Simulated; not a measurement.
System: BeI₂, space group Ibam (No. 72).

Structure:
```
CELL_PARAMETERS angstrom
0.00000 0.00000 -5.96142
-5.95787 0.00000 0.00000
0.00000 11.23076 0.00000
ATOMIC_POSITIONS crystal
Be 0.25000 0.50000 0.25000
Be 0.75000 0.00000 0.75000
Be 0.75000 0.50000 0.25000
Be 0.25000 0.00000 0.75000
I 0.50000 0.27469 0.36929
I 0.00000 0.77469 0.86929
I 0.00000 0.22531 0.63071
I 0.50000 0.72531 0.13071
I 0.00000 0.27469 0.13071
I 0.50000 0.77469 0.63071
I 0.50000 0.22531 0.86929
I 0.00000 0.72531 0.36929
```

Computed with an electronic-structure code: rigid slide of a crystal across a plane by tilting cell vector c, one fault a cell, unrelaxed, by plane-wave density functional theory with PAW datasets, free energies less that of the undisturbed cell; scalar-relativistic. Level: PBE with D3(BJ), no spin polarisation.

- wave cutoff: 420 eV
- k mesh: 4×4×2
- occupations: Gaussian
- smearing width: 0.05 eV
- k shift: (0, 0, 0) (mesh steps)
- start: relaxed
- height of the cut: 0 (fraction of cell vector c)
- slip vector: (1, -1) (multiples of cell vectors a and b)

The points at slip 0.5833, 0.6667, 0.75, 0.8333 and 0.9167 follow from computed ones by symmetry.

What does the calculation give for the fault energy against slip? The slip takes the values 0.0000, 0.0833, 0.1667, 0.2500, 0.3333, 0.4167, 0.5000, 0.5833, 0.6667, 0.7500, 0.8333, 0.9167.

The highest fault energy among the points, the barrier to rigid slip along this vector, is 209 mJ/m² at slip 0.25; a local minimum of 34.4 mJ/m² at slip 0.5 marks a metastable stacking fault. The spacing at cut is 2.94 Å.

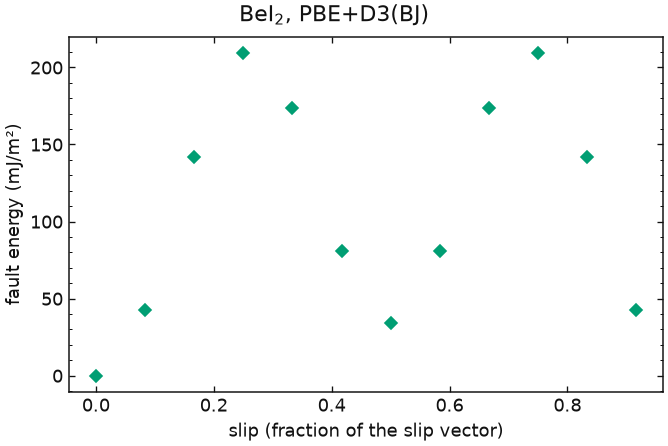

Cost: 7 of the runs behind this (PBE+D3(BJ) single point; inputs of 12 atoms) took 11 to 18 s of wall time each (median 12 s), on 2 threads of Intel Xeon at 2.6 GHz (Ice Lake). Launch command: `dft run input.yaml --threads 2 --pin off --max-ram 5120MiB --backend cpu --events-out ev --progress --plain --runs-dir out`. The hosts were shared, and the program was a development build.
